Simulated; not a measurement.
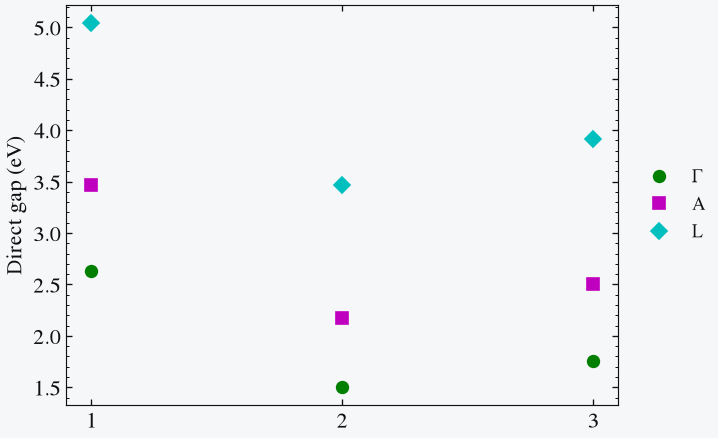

Direct gap at each named k point, by several methods on one cell of HgO, space group P3_221, 6 atoms in the cell, relaxed with r2SCAN+rVV10, then under −0.58 % uniaxial z strain; a = 3.567 Å, c = 8.692 Å (hexagonal axes). All runs are without spin-orbit coupling and carry no moments. Points keep the names that they have in the unstrained cell. The names follow the standardised cell of this lattice; in reduced coordinates of the cell that was run, A is (0, 0, 0.5) and L is (0.5, 0, 0.5). The cell is at 6 GPa in PBE. The smallest gap is indirect or lies off these points.

Question: Which column is which method? They are r2SCAN, HSE06 and PBE.

Answer: 1 is HSE06; 2 is PBE; 3 is r2SCAN.

```csv
method,program,Γ (eV),A (eV),L (eV)
PBE,unnamed code,1.50,2.17,3.47
r2SCAN,unnamed code,1.76,2.50,3.91
HSE06,unnamed code,2.63,3.47,5.04
```

Question: Does HSE06 open these direct gaps by one amount over PBE?

Answer: The shifts are +1.13 eV at Γ, +1.30 eV at A and +1.57 eV at L, and at points that aren't plotted +1.52 eV (M), +1.78 eV (K) and +1.73 eV (H): over the named points that both runs hold, a spread of 0.65 eV on a mean of 1.51 eV, so one shift doesn't describe them.

Settings. PBE: built-in PAW set, 12×12×4 k mesh, 420 eV cutoff, Fermi-Dirac smearing of 0.02 eV. r2SCAN: built-in PAW set, 12×12×4 k mesh, 500 eV cutoff, fixed occupations. HSE06: built-in PAW set, 6×6×2 k mesh, 420 eV cutoff, fixed occupations.

Spin-orbit coupling is left out, which matters for Hg. The cell comes from a database of computed structures, and whether it is the stable form of this composition wasn't checked. LDA, GGA and most meta-GGA functionals understate gaps. r2SCAN and HSE06: the PAW data sets were made with another functional. HSE06: the k mesh is thin for exact exchange. Over all k points computed the smallest gap is 1.31 eV in PBE, 1.57 eV in r2SCAN and 2.40 eV in HSE06. The names follow the standardised cell of this lattice; in reduced coordinates of the cell that was run, M is (0.5, 0, 0), K is (0.333, 0.333, 0) and H is (0.333, 0.333, 0.5).

Wall time of the runs with 6 atoms in the input: PBE single point, 7.5 s; r2SCAN single point, 18 s; HSE06 single point, 72 s. They ran on 4 threads of Arm Neoverse V2. Launch command: `dft run input.yaml --threads 4 --pin off --max-ram 4608MiB --backend cpu --events-out ev --progress --plain --runs-dir out`. Each time covers all that its run computed. The hosts were shared, and the program was a development build.
